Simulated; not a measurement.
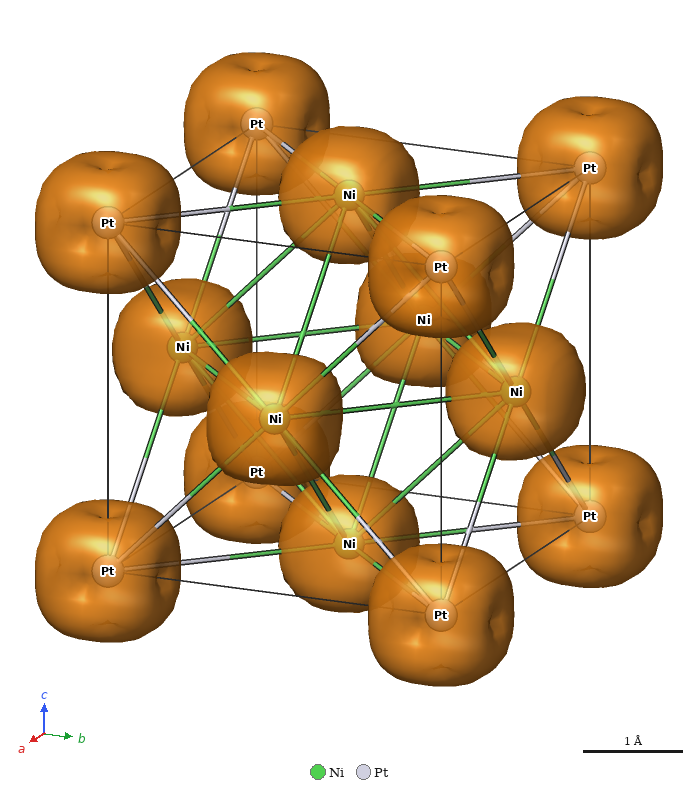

Figure. Ni$_{3}$Pt. Isosurfaces of the spin density at +0.08 (orange) and −0.08 e/Å³ (purple), seen at an oblique angle. Sticks mark near contacts.

Space group Pm-3m; a cell that goes back to a database of computed crystals (as listed there, or changed since), not necessarily the ambient phase; computed pressure about −22 GPa in this cell; spin-polarised.

Theory: DFT, LDA, PAW with the program's default frozen-core files, scalar-relativistic.

In a PAW calculation such maps are meaningful between the atoms, not at the nuclei.

> Describe the spin distribution.

The largest spin moments sit on Ni: +0.7 μB (×3); Pt: +0.3 μB in one cell of 4 atoms: parallel moments (a ferromagnetic arrangement) in this solution. The cell of the calculation (4 atoms) carries 2.4 μB of net spin moment. Only one sign reaches the isovalue.

The run behind this (4 atoms in its input) took 9.5 s (wall time) on 2 threads of Arm Neoverse V1, with a peak memory of 0.41 GiB. The host was shared, and the program was a development build.
